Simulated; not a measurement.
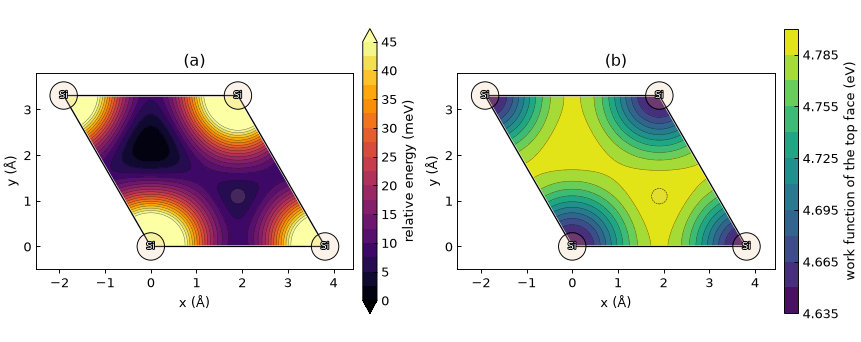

CO on a Si(001) slab cut from the P6_3/mmc phase, its upper half relaxed before the scan (32 atoms of substrate and one adsorbate in a 2 × 2 cell). CO (O end down) is moved over the surface cell at a fixed height above a rigid substrate; the origin of the map has the adsorbate above Si29; the height is held at 3.10 Å. Places are given modulo a cell vector. The map is drawn in real space over the plane of the surface. Grid: 6 × 6 points; 10 points were computed and 26 follow by symmetry. Places are given in fractions of the 1 × 1 surface cell. Energies are in meV, from the lowest grid point. At a fixed height the lowest place need not be the adsorption site. All numbers below come from DFT PBE+D3(BJ), scalar-relativistic, plane waves, PAW. Settings: cutoff 420 eV, k-mesh 6×6×1, gaussian smearing 0.05 eV, no spin polarisation.

Panel (a) is the energy and panel (b) the computed work function of the top face on the same grid.

Drawn: filled contours, labelled circles for the atoms of the top layer and small ones for the second layer, the outline of one cell of the plane, one colour for all values above the top of the scale. Between grid points the surface is interpolated.

Q: How does the work function of the top face vary over the map, and what is it at the lowest grid point?

A: It runs from 4.64 eV at the top site over a surface Si atom, (0/6, 0/6) of the cell vectors to 4.80 eV at a threefold hollow over a second-layer Si atom, (4/6, 2/6) of the cell vectors. At the lowest grid point, a threefold hollow, (2/6, 4/6) of the cell vectors, it is 4.80 eV.

PAW datasets: the set soft_1.

Run time: the run behind this (34 atoms in its input) took 30 min on 2 threads of Arm Neoverse V2. Command: `dft run input.yaml --threads 2 --pin off --max-ram 6144MiB --backend cpu --events-out ev --progress --plain --runs-dir out`. The host was shared with other jobs. The program was a development build.
